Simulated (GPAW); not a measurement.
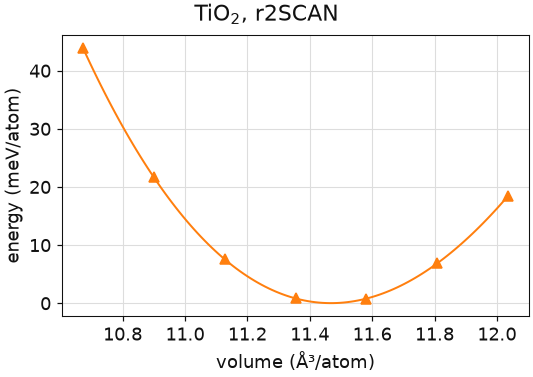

The plot gives the computed energy against volume for TiO₂, space group I4_1/amd (No. 141).

Structure:
```
CELL_PARAMETERS angstrom
-1.89210 1.89210 4.75730
1.89210 -1.89210 4.75730
1.89210 1.89210 -4.75730
ATOMIC_POSITIONS crystal
Ti 0.75000 0.25000 0.50000
Ti 0.00000 0.00000 0.00000
O 0.79190 0.79190 0.00000
O 0.54190 0.04190 0.50000
O 0.95810 0.45810 0.50000
O 0.20810 0.20810 0.00000
```

Computed with GPAW 26.7.0: PAW DFT in plane waves, on a grid or in atomic orbitals, no spin polarisation; energies at scaled volumes of the given cell, shape and fractions fixed, counted from the fit's minimum, third-order Birch-Murnaghan fit. Level: r2SCAN.

k mesh 7×7×7; occupations Fermi–Dirac; smearing width 0.05 eV; potentials GPAW PAW data sets (gpaw data 1.2.1); wave cutoff 800 eV; program settings basis pw.

From this curve and the settings, what does the calculation give for the pressure at the same points?

The pressure falls from 18.60 GPa at volume 10.67 Å³/atom to −10.25 GPa at 12.04 Å³/atom, and changes sign near 11.45 Å³/atom.

```json
{"volume (Å³/atom)": "10.67", "pressure (GPa)": "18.60"}
{"volume (Å³/atom)": "10.90", "pressure (GPa)": "12.44"}
{"volume (Å³/atom)": "11.13", "pressure (GPa)": "6.93"}
{"volume (Å³/atom)": "11.35", "pressure (GPa)": "1.96"}
{"volume (Å³/atom)": "11.58", "pressure (GPa)": "-2.52"}
{"volume (Å³/atom)": "11.81", "pressure (GPa)": "-6.60"}
{"volume (Å³/atom)": "12.04", "pressure (GPa)": "-10.25"}
```

Limits of the calculation: the atomic fractions, and in a volume scan the shape, are frozen while scaling, which makes layered, chain and framework solids too stiff.

Timing: the r2SCAN equation of state behind this (6 atoms in its input) took 12 min (wall time) on 4 MPI ranks of Intel Xeon 6975P-C (Granite Rapids). The host was shared, so the time is rough.
